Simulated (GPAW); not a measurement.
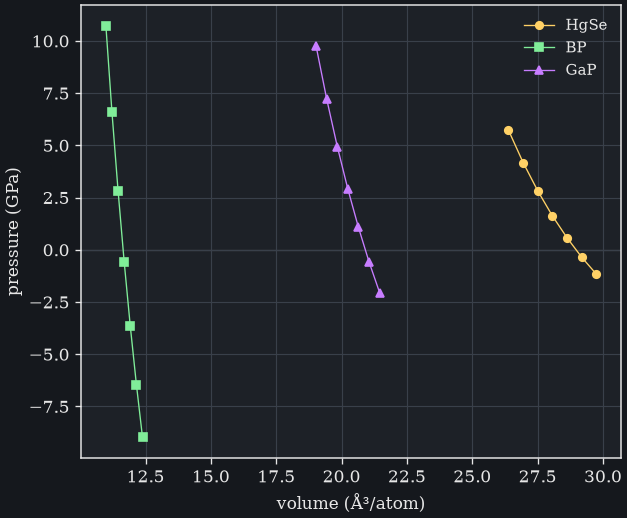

The plot gives the computed pressure against volume, with one curve for each compound, for BP, GaP and HgSe (all in space group F-43m (No. 216)).

How it was computed, with GPAW 26.7.0: PAW DFT in plane waves, on a grid or in atomic orbitals, no spin polarisation; energies at scaled volumes of the given cell, shape and fractions fixed, counted from the fit's minimum, third-order Birch-Murnaghan fit. Level: revPBE with D3.

occupations Fermi–Dirac; smearing width 0.05 eV; potentials GPAW PAW data sets (gpaw data 1.2.1).

Settings that differ: HgSe: wave cutoff 600 eV, k mesh 6×6×6; BP: wave cutoff 800 eV, k mesh 10×10×10; GaP: wave cutoff 600 eV, k mesh 8×8×8.

### Order the curves by fitted equilibrium volume, smallest first.

BP 11.650, GaP 20.907, HgSe 28.973 Å³/atom.

### Order the curves by fitted bulk modulus, smallest first.

HgSe 46.9, GaP 83.5, BP 163.7 GPa.

Keep in mind: spin-orbit coupling left out, heavy elements (HgSe).

Time and hardware: 3 timed runs behind this (revPBE+D3 equation of state; inputs of 2 atoms) needed 46 s to 1.7 min of wall time each, on one thread of AMD EPYC 7B13 (Zen 3) or Arm Neoverse V1. The hosts were shared with other jobs, which can slow a run.
